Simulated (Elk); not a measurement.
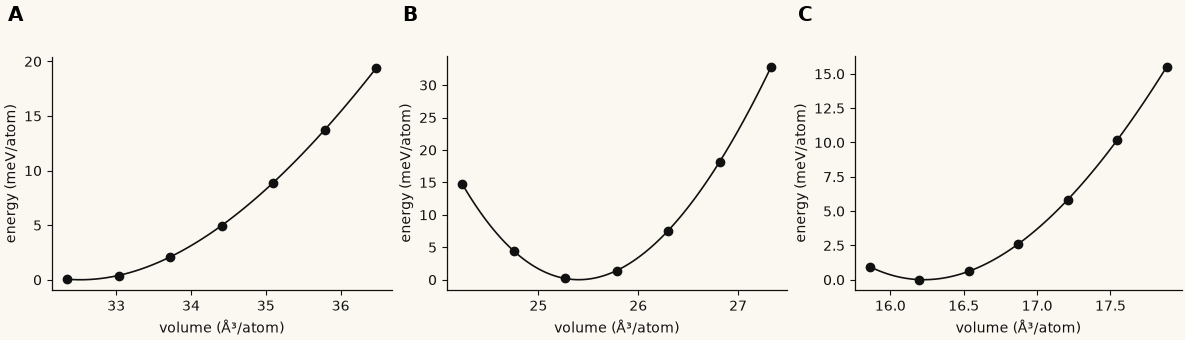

Each panel shows the energy against volume for one of these solids: LiCl, Fm-3m (No. 225); RbAu, Pm-3m (No. 221); ZrSe₂, P-3m1 (No. 164).

Calculation (Elk 11.2.3 (patched build)): all-electron LAPW DFT, no spin polarisation; energies at scaled volumes of the given cell, shape and fractions fixed, counted from the fit's minimum, third-order Birch-Murnaghan fit. Level: PBEsol.

> Which panel belongs to which solid?

A is RbAu (energy from 0.05 meV/atom to 19.40 meV/atom, V0 32.52 Å³/atom, B0 16.2 GPa); B is ZrSe₂ (energy from 0.19 meV/atom to 32.83 meV/atom, V0 25.4 Å³/atom, B0 81.4 GPa); C is LiCl (energy from 0.01 meV/atom to 15.52 meV/atom, V0 16.23 Å³/atom, B0 35 GPa).

For RbAu, limits of the calculation: spin-orbit coupling left out, heavy elements.

For ZrSe₂, limits of the calculation: the atomic fractions, and in a volume scan the shape, are frozen while scaling, which makes layered, chain and framework solids too stiff.

Time and hardware: 3 timed runs behind this (PBEsol equation of state; inputs of 2 to 3 atoms) needed 2.6 to 12 min of wall time each, on 2 to 4 threads of Arm Neoverse N1 or Arm Neoverse V2. Launch command of the longest: `OMP_NUM_THREADS=4 elk`. The hosts were shared with other jobs, which can slow a run.
